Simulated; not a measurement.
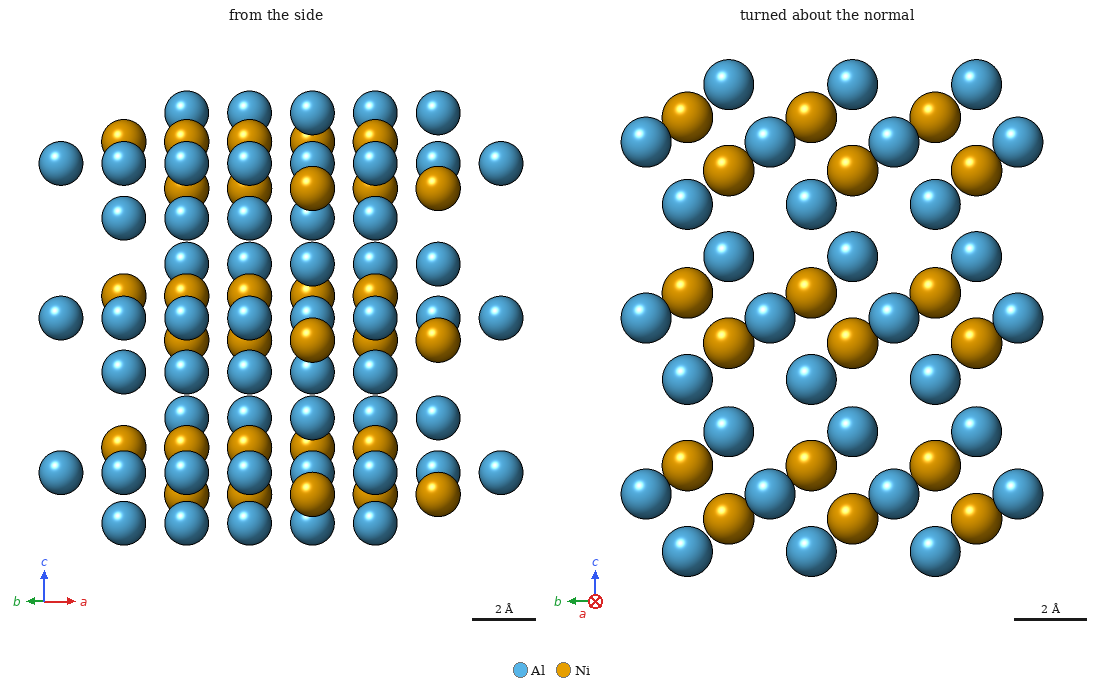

A spheres-only picture of a periodic slab, seen from the side and turned about the normal. The surface normal points up in side views; the vacuum is left out. 2×3 cells are drawn in the plane, with atoms at the edges repeated.

The cell holds 9 Al, 6 Ni. The slab was cut from bulk Al3Ni2 (P-3m1).

> Which species face the vacuum on either side?

The top face ends in Al, the bottom face in Al. The two faces are alike.

> How far apart are the outermost atoms along the normal?

About 13 Å from the lowest to the highest atom.

> Give the Miller indices of the face.

(0 0 1).

Computational set-up: DFT PBEsol, scalar-relativistic, plane waves, PAW, a 420 eV plane-wave basis, a 9×9×1 mesh of k-points, Gaussian smearing of 0.1 eV, no spin polarisation (a spin-restricted run, not always the ground state).

> How much energy takes an electron from the Fermi level to the vacuum on each side?

4.36 eV on both faces.

Starting structure: a structure based on an entry of the Materials Project, from which, or from its relaxed cell, a slab was cut. The atoms were relaxed in a fixed cell with DFT PBEsol, scalar-relativistic, plane waves, PAW.

Cost: the PBEsol relaxation behind this (15 atoms in its input) needed 3.4 min of wall time on 2 threads of AMD EPYC (Zen 3), with a peak memory of 0.89 GiB. Launch command: `dft run input.yaml --threads 2 --pin off --max-ram 5120MiB --backend cpu --events-out ev --progress --plain --runs-dir out`. The host was shared, so the time is rough. The program was a development build.
